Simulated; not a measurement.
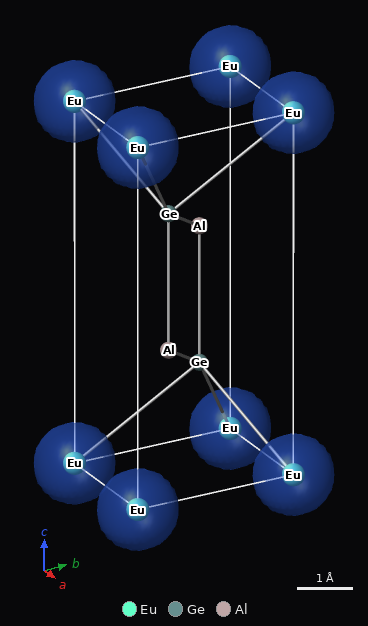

EuAl2Ge2. Isosurfaces of the spin density (up minus down) at +0.6 (blue) and −0.6 e/Å³ (red), seen slightly off an axis. Sticks mark near contacts.

Space group P-3m1; no Hubbard U on the f states and no spin–orbit coupling; spin-polarised.

Theory: Kohn-Sham DFT of a periodic cell, PBEsol with D3(BJ), built-in PAW.

Core electrons are frozen (PAW), and the valence fields are smoothed inside the atomic spheres.

```yaml
crystal:
  lattice:
    - [4.16291, 0.00000, 0.00000]
    - [-2.08146, 3.60519, 0.00000]
    - [0.00000, 0.00000, 6.84668]
  atoms:
    - { symbol: Eu, position: [0.00000, 0.00000, 0.00000] }
    - { symbol: Ge, position: [0.66667, 0.33333, 0.74264] }
    - { symbol: Ge, position: [0.33333, 0.66667, 0.25736] }
    - { symbol: Al, position: [0.66667, 0.33333, 0.36542] }
    - { symbol: Al, position: [0.33333, 0.66667, 0.63458] }
```

**Where is the spin, and how is it ordered?**

The largest spin moments sit on Eu: +6.6 μB in one cell of 5 atoms: parallel main moments, as the calculation's own cell holds one site of this kind. The cell of the calculation (5 atoms) carries 6.8 μB of net spin moment. Only one sign reaches the isovalue.

Timing: the PBEsol+D3(BJ) cell relaxation behind this (5 atoms in its input) took 15 s (wall time) on 2 threads of AMD EPYC 9R45 (Zen 5), with a peak memory of 0.6 GiB. Launch command: `dft run input.yaml --threads 2 --pin off --max-ram 5632MiB --backend cpu --events-out ev --progress --plain --runs-dir out`. The host was shared, so the time is rough. The program was a development build.
